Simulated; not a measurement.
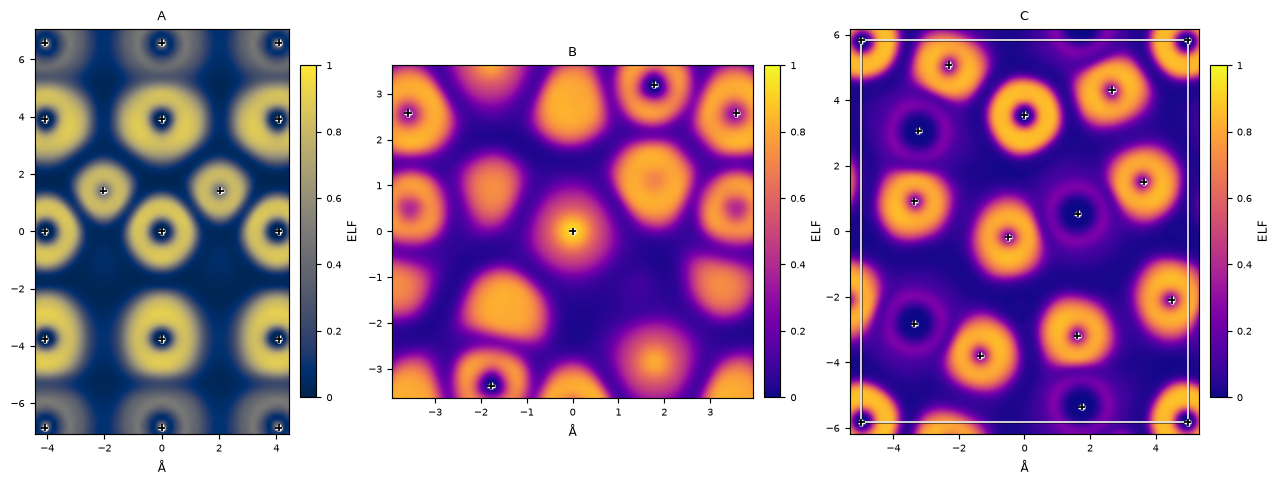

The electron localisation function of 3 systems, each on a plane through atoms (crosses mark nuclei in the plane).

Level of theory: DFT PBE, scalar-relativistic, plane waves, PAW.

System 1: La$_{2}$Bi$_{2}$S$_{4}$OF, the (100) plane of the conventional cell. Space group P-4m2; a cell that goes back to a database of computed crystals (as listed there, or changed since), not necessarily the ambient phase; computed without spin polarisation.

```xyz
10
Lattice="4.0865 0.0000 0.0000 0.0000 4.0865 0.0000 0.0000 0.0000 13.4313" Properties=species:S:1:pos:R:3 pbc="T T T"
La    2.0432    0.0000    1.4143
La    0.0000    2.0432   12.0170
Bi    2.0432    0.0000    8.2661
Bi    0.0000    2.0432    5.1651
S     2.0432    0.0000    5.1749
S     0.0000    2.0432    8.2563
S     2.0432    0.0000   10.9308
S     0.0000    2.0432    2.5005
O     2.0432    2.0432    0.0000
F     0.0000    0.0000    0.0000
```

System 2: SrIn$_{2}$O$_{4}$, the (010) plane of the conventional cell. Space group Pnma.

```
Sr In O
1.0
     9.96305    0.00000    0.00000
     0.00000    3.31793    0.00000
     0.00000    0.00000   11.65059
Sr In O
4 8 16
Direct
  0.75606 0.25000 0.34777
  0.24394 0.75000 0.65223
  0.25606 0.25000 0.15223
  0.74394 0.75000 0.84777
  0.41857 0.25000 0.89388
  0.58143 0.75000 0.10612
  0.91857 0.25000 0.60612
  0.08143 0.75000 0.39388
  0.43083 0.25000 0.38860
  0.56917 0.75000 0.61140
  0.93083 0.25000 0.11140
  0.06917 0.75000 0.88860
  0.20627 0.25000 0.83212
  0.79373 0.75000 0.16788
  0.70627 0.25000 0.66788
  0.29373 0.75000 0.33212
  0.12105 0.25000 0.52206
  0.87895 0.75000 0.47794
  0.62105 0.25000 0.97794
  0.37895 0.75000 0.02206
  0.52396 0.25000 0.21724
  0.47604 0.75000 0.78276
  0.02396 0.25000 0.28276
  0.97604 0.75000 0.71724
  0.41837 0.25000 0.57428
  0.58163 0.75000 0.42572
  0.91837 0.25000 0.92572
  0.08163 0.75000 0.07428
```

System 3: CdWO$_{4}$, the (111) plane of the conventional cell. Space group P2/c; changed on purpose from its base cell (volume × 0.88, shape and atoms relaxed); computed pressure about 19 GPa in this cell.

```
Cd W O
1.0
     4.94309    0.00000   -0.04224
     0.00000    5.59420    0.00000
    -0.17110    0.00000    4.97200
Cd W O
2 2 8
Direct
  0.50000 0.70656 0.25000
  0.50000 0.29344 0.75000
  0.00000 0.18811 0.25000
  0.00000 0.81189 0.75000
  0.21139 0.08840 0.96083
  0.78861 0.08840 0.53917
  0.78861 0.91160 0.03917
  0.21139 0.91160 0.46083
  0.24237 0.39169 0.39297
  0.75763 0.39169 0.10703
  0.75763 0.60831 0.60703
  0.24237 0.60831 0.89297
```

Q: Match each panel to its system.

A: Panel A is system 1, La$_{2}$Bi$_{2}$S$_{4}$OF: the plane holds La, Bi, S and F. La–F (2.48 Å): the ELF is about 0.20 at the midpoint: no shared electron pair shows on this line. Panel B is system 3, CdWO$_{4}$: the plane holds Cd, W and O. W–O (1.90 Å): the ELF peaks at about 0.80 in the valence shell of O, 0.6 Å from its nucleus, and drops to about 0.30 between the two atoms. Panel C is system 2, SrIn$_{2}$O$_{4}$: the plane holds Sr, In and O. In–O (2.17 Å): the ELF peaks at about 0.80 in the valence shell of O, 0.6 Å from its nucleus, and is about 0.15 at the midpoint: no shared electron pair shows on this line.

Wall time of the runs: PBE fixed-volume relaxation (12 atoms), 59 s on 4 threads; PBE cell relaxation (2 runs, 10 to 28 atoms), 2.4 to 4.4 min each on 4 to 8 threads. They ran on various Arm Neoverse and Intel Xeon processors. Launch command of the longest: `dft run input.yaml --threads 4 --pin off --max-ram 10240MiB --backend cpu --events-out ev --progress --plain --runs-dir out`. The times give a sense of scale, and aren't a controlled comparison. The hosts were shared with other jobs. The program was a development build.
